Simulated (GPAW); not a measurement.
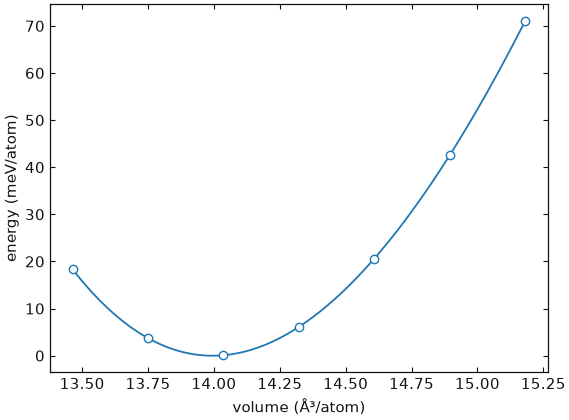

The plot gives the computed energy against volume.

Computed with GPAW 26.7.0: PAW DFT in plane waves, on a grid or in atomic orbitals, collinear spins; energies at scaled volumes of the given cell, shape and fractions fixed, counted from the fit's minimum, third-order Birch-Murnaghan fit. Level: PBEsol, collinear spin.

### For which of these solids was it computed?
A. Ni₃Pt, Pm-3m (No. 221)
B. Mn, P6_3/mmc (No. 194)
C. NiPt₃, Pm-3m (No. 221)
D. Ti₃Ni, Pm-3m (No. 221)

C, NiPt₃: energy from 0.10 meV/atom to 71.10 meV/atom, V0 13.99 Å³/atom, B0 269 GPa. The others give: Ti₃Ni, energy from 0.24 meV/atom to 51.77 meV/atom, V0 14.72 Å³/atom, B0 139 GPa; Mn, energy from 0.60 meV/atom to 78.32 meV/atom, V0 10.4 Å³/atom, B0 311 GPa; Ni₃Pt, energy from 0.44 meV/atom to 41.85 meV/atom, V0 11.75 Å³/atom, B0 242 GPa.

For Mn, limits of the calculation: the atomic fractions, and in a volume scan the shape, are frozen while scaling, which makes layered, chain and framework solids too stiff.

For Ni₃Pt, limits of the calculation: nickel data set pressure off other codes; spin-orbit coupling left out, heavy elements.

For NiPt₃, limits of the calculation: nickel data set pressure off other codes; spin-orbit coupling left out, heavy elements.

For Ti₃Ni, limits of the calculation: nickel data set pressure off other codes.

Timing: 4 timed runs behind this (PBEsol equation of state; inputs of 2 to 4 atoms) took 3.1 to 15 min of wall time each, on 1 to 4 threads or MPI ranks of Arm Neoverse V1 or Arm Neoverse V2. The hosts were shared with other jobs, which can slow a run.
